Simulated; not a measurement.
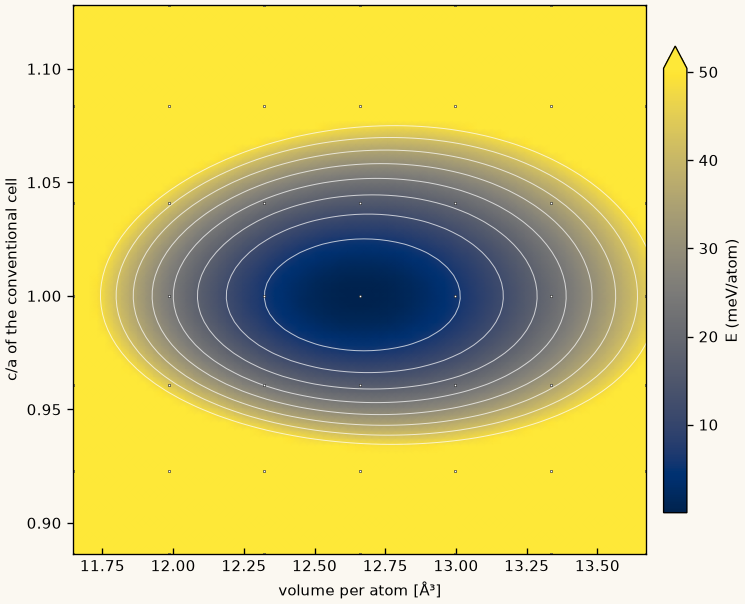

KTaO3 (Pm-3m, No. 221; 5 atoms in the cell). 
- The energy is mapped over volume and the cell's shape.
- The first coordinate is: volume per atom; the second: c/a of the conventional cell.
- Nothing is relaxed (symmetry fixes all fractional coordinates).
- Grid: 7 × 7 points.
- Points are written as (first, second).
- All energies are given in meV/atom relative to the lowest grid point.
- These are results of DFT PBEsol, scalar-relativistic, plane waves, PAW, not measurements. Settings: cutoff 520 eV, k-mesh 8×8×8, gaussian smearing 0.05 eV, no spin polarisation.

In the figure: a smooth colour map with a few white contour lines, dots at the grid points, one colour for all values above the top of the scale. Between grid points the surface is interpolated.

### Estimate the position of the minimum and the force constants in these coordinates.

The interpolated minimum is at volume per atom ≈ 12.660 Å³, c/a of the conventional cell ≈ 1.000. The curvatures there are about 0.5 eV/(Å³)² and 98.8 eV, with a cross term of about 0 eV/Å³ (per cell of 5 atoms). Round the minimum the two coordinates are nearly uncoupled.

Cost: the run behind this (5 atoms in its input) took 13 min (wall time) on one thread of Arm Neoverse N1. Launch command: `dft run input.yaml --threads 1 --pin off --max-ram 2048MiB --backend cpu --events-out ev --progress --plain --runs-dir out`. The host was shared, and the program was a development build.
